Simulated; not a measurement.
# BeB23P24 (cell charge −1, with a compensating background) (cell with a defect): what the fields show

Input

```
crystal:
  lattice:
    - [3.1997435212, -5.5421183498, -5.3056159552]
    - [-6.3994870424, -1.0e-10, -5.3056159552]
    - [3.1997435211, 5.5421183499, -5.3056159552]
  atoms:
    - { symbol: Be, position: [0.6661079351, 0.4994412685, 0.3327746018] }
    - { symbol: B, position: [0.3325472547, 0.165880588, 0.9992139214] }
    - { symbol: B, position: [1.0010591872, 0.33283575, 0.1643717896] }
    - { symbol: B, position: [0.4977051229, 0.8343925205, 0.1661690834] }
    - { symbol: B, position: [0.4995024167, 0.3310384563, 0.6677258539] }
    - { symbol: B, position: [0.1657293272, 1.0003232883, 0.3329197029] }
    - { symbol: B, position: [0.8350393665, 0.6673694811, 0.9987846921] }
    - { symbol: B, position: [0.1669899549, 0.4995863696, 0.8323959939] }
    - { symbol: B, position: [0.8340361478, 0.1654513587, 0.5017060331] }
    - { symbol: B, position: [0.6662530363, 0.9990626605, 0.8336566216] }
    - { symbol: B, position: [0.3321180254, 0.6683726998, 0.5007028144] }
    - { symbol: B, position: [0.9994691262, 0.8328024595, 0.6661357929] }
    - { symbol: B, position: [0.6657018033, 0.8362721492, 0.5004846877] }
    - { symbol: B, position: [0.3311900095, 0.4977158885, 0.1644742986] }
    - { symbol: B, position: [1.0029388159, 0.6671513543, 0.33236847] }
    - { symbol: B, position: [0.497807632, 0.1645233428, 0.3310492219] }
    - { symbol: B, position: [0.5003621158, 0.6661346265, 0.8331866103] }
    - { symbol: B, position: [0.1665199436, 0.3336954492, 0.4994679598] }
    - { symbol: B, position: [0.8328012931, 0.9998532769, 0.1670287825] }
    - { symbol: B, position: [0.1665832747, 0.8328035231, 0.9993524266] }
    - { symbol: B, position: [0.833818021, 0.4990351367, 0.6696054825] }
    - { symbol: B, position: [0.6643825552, 0.3311409653, 0.9978566761] }
    - { symbol: B, position: [0.3326857599, 0.9999166081, 0.6661368565] }
    - { symbol: B, position: [0.9994701898, 0.1660190932, 0.8332499414] }
    - { symbol: P, position: [0.5378870241, 0.3712203575, 0.2045536908] }
    - { symbol: P, position: [0.2084476696, 0.0417810029, 0.8751143363] }
    - { symbol: P, position: [0.874227224, 0.2088966146, 0.0418575197] }
    - { symbol: P, position: [0.3751908531, 0.7075605574, 0.0422299479] }
    - { symbol: P, position: [0.3755632813, 0.2085241864, 0.5408938907] }
    - { symbol: P, position: [0.0422700421, 0.8759386825, 0.2087082642] }
    - { symbol: P, position: [0.7093250292, 0.5417282226, 0.8770725081] }
    - { symbol: P, position: [0.0426053492, 0.3753749309, 0.7089367088] }
    - { symbol: P, position: [0.7083948893, 0.0437391748, 0.3759916958] }
    - { symbol: P, position: [0.5420415976, 0.8756033755, 0.7092720158] }
    - { symbol: P, position: [0.2104058414, 0.5426583625, 0.3750615559] }
    - { symbol: P, position: [0.8750185225, 0.7083518558, 0.5416851892] }
    - { symbol: P, position: [0.5378988328, 0.7174755917, 0.377573037] }
    - { symbol: P, position: [0.2083623048, 0.3742629224, 0.0402734554] }
    - { symbol: P, position: [0.8841422584, 0.5442397037, 0.2045654995] }
    - { symbol: P, position: [0.3736067887, 0.0416956382, 0.2075962557] }
    - { symbol: P, position: [0.3762999327, 0.541675096, 0.7084535839] }
    - { symbol: P, position: [0.0417869173, 0.209633266, 0.3750084293] }
    - { symbol: P, position: [0.7083417627, 0.8751202506, 0.0429665993] }
    - { symbol: P, position: [0.0426325915, 0.7091632653, 0.8737337485] }
    - { symbol: P, position: [0.7109063704, 0.3712321662, 0.550808925] }
    - { symbol: P, position: [0.5409295891, 0.206940122, 0.8750289715] }
    - { symbol: P, position: [0.2070670819, 0.8759659248, 0.5424965986] }
    - { symbol: P, position: [0.875829932, 0.0404004152, 0.7092992581] }
  host:
    lattice:
      - [3.1997435212, 0.0, 0.0]
      - [-1.5998717606, 2.7710591749, 0.0]
      - [0.0, 0.0, 5.3056159552]
    atoms:
      - { symbol: B, position: [0.6666666667, 0.3333333333, 0.5003791147] }
      - { symbol: B, position: [0.3333333333, 0.6666666667, 0.0003791147] }
      - { symbol: P, position: [0.6666666667, 0.3333333333, 0.8746208853] }
      - { symbol: P, position: [0.3333333333, 0.6666666667, 0.3746208853] }
total_charge: -1
basis:
  ecutwfc: 420
  xc_grid: 2
kpoints:
  mp_grid: { grid: [2, 2, 2], shift: [0.5, 0.5, 0.5] }
hamiltonian:
  xc: pbe
scf:
  occupations: { method: gaussian, width: 0.01 }
output:
  forces: true
  stress: false
  eigenvalues: true
  charged_corrections:
    defect_position: [0.6665403, 0.49987363, 0.33320696]
    epsilon: [[9.0331, 0.0, 0.0], [0.0, 9.0331, 0.0], [0.0, 0.0, 9.5572]]
  write_density: true
  write_potential: true
  elf: true
  volumetric_format: npy
relax:
  adjacent_minimum: "off"
  f_tol: 0.025
  max_steps: 45
```

Run with:

```sh
dft run input.yaml --threads 4 --pin off --max-ram 6144MiB --backend cpu --events-out ev --progress --plain --runs-dir out
```

The fields are those of the relaxed geometry.

Theory: DFT PBE, scalar-relativistic, plane waves, PAW.

The density is the valence pseudo-density of a PAW calculation; it isn't the true density close to the nuclei.

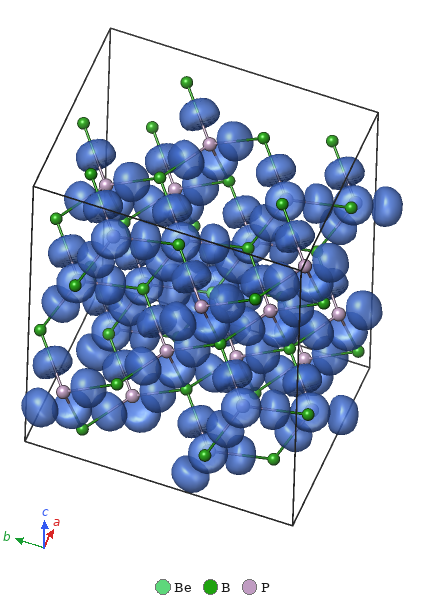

Figure 1. Isosurface of the ELF at 0.8 (blue), seen at an oblique angle. Core shells and regions of very low density are left out. Sticks mark near contacts.

### Identify the bonds, lone pairs and shells in this picture.

The surface consists of four regions between bonded Be–P atoms (shared pairs) and 92 regions between bonded B–P atoms (shared pairs), counted in one cell of 48 atoms. Any copies at cell faces, edges or corners count once. Profiles from the grid: B–P (1.95 Å): the ELF peaks at about 0.95 between the atoms (localised, covalent bonding). Be–P (2.04 Å): the ELF peaks at about 1 between the atoms; localised, covalent bonding.

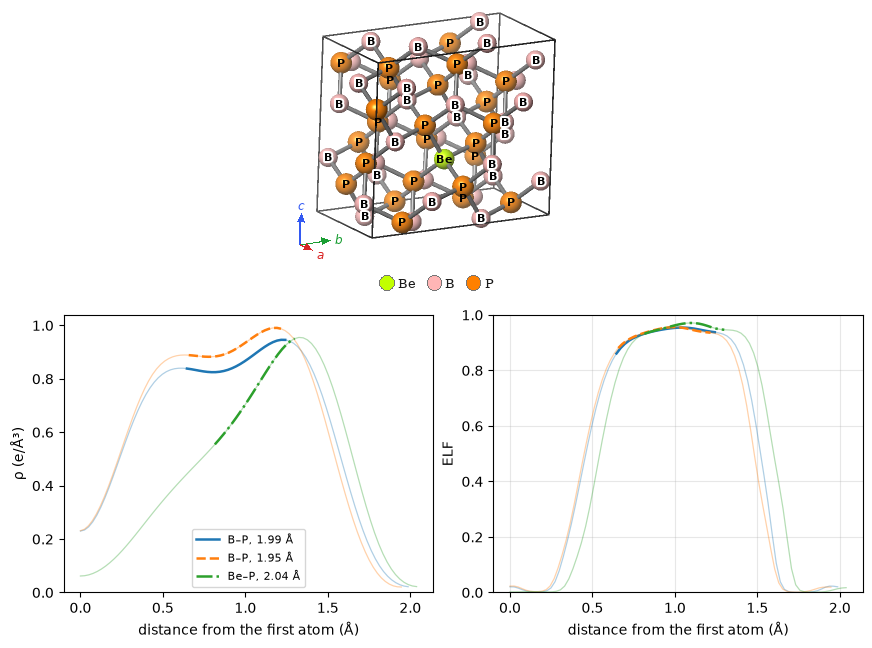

Figure 2. Valence charge density (pseudo) and electron localisation function along straight lines between neighbouring atoms. Thin, pale parts lie inside the atomic spheres. The structure is drawn too.

### What can be read from the curves?

B–P (1.99 Å): ρ at the midpoint is about 0.86 e/Å³; the ELF peaks at about 0.95 between the atoms, as expected for a shared electron pair.
B–P (1.95 Å): the density is about 0.92 e/Å³ at the midpoint; the ELF peaks at about 0.95 between the atoms: a covalent bond.
Be–P (2.04 Å): ρ at the midpoint is about 0.72 e/Å³; the ELF peaks at about 1 between the atoms, as expected for a shared electron pair.

### Does the calculation give a band gap?

It is gapped, with a Kohn–Sham gap of 1.6 eV on the k-point mesh, an upper bound to the gap of this method.

A run of the PBE relaxation behind this (48 atoms in its input) needed 35 s of wall time on 4 threads of Arm Neoverse V1, with a peak memory of 1.1 GiB. The machine was shared, so the time is rough. The program was a development build.
